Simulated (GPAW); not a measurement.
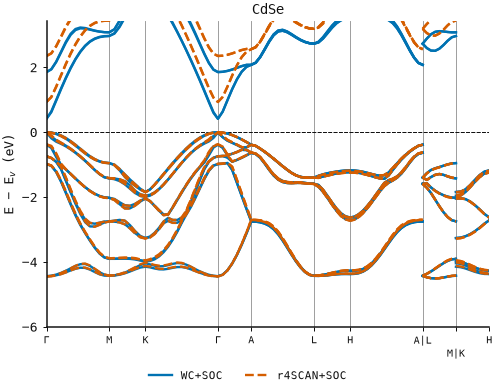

Band structures of wurtzite CdSe, space group P6_3mc, 4 atoms in the cell (a = 4.300 Å, c = 7.020 Å (hexagonal axes)), by two methods on the same cell. Each is counted from its own valence-band top.

How do the methods compare?

WC+SOC gives a gap of 0.42 eV along the path and r4SCAN+SOC gives a gap of 0.93 eV along the path. Over the top 3 filled bands the two differ by under 0.01 eV on average.

Settings. WC+SOC: PAW data sets generated in the run's folder for this functional, spin-orbit coupling, no magnetisation, 5×5×3 k mesh, 600 eV cutoff, Fermi-Dirac smearing of 0.05 eV (GPAW 26.7.0). r4SCAN+SOC: GPAW PAW data sets (gpaw-data 1.2.1), spin-orbit coupling, no magnetisation, 5×5×3 k mesh, 600 eV cutoff, Fermi-Dirac smearing of 0.05 eV (GPAW).

Bands are joined in order of energy. Spin-orbit coupling was added after a scalar SCF, so levels and gaps hold it while energy, forces, pressure and moments don't. This program's spin-orbit splittings come out too wide for heavy elements. LDA, GGA and most meta-GGA functionals understate gaps. r4SCAN+SOC: the PAW data sets were made with another functional.

Wall times with 4 atoms in the input: WC band structure with spin-orbit coupling, 2.9 min on one thread of Arm Neoverse V2; r4SCAN band structure, 6.8 min on one thread of Intel Xeon Platinum 8488C (Sapphire Rapids). This isn't a like-for-like benchmark. The hosts were shared with other jobs.
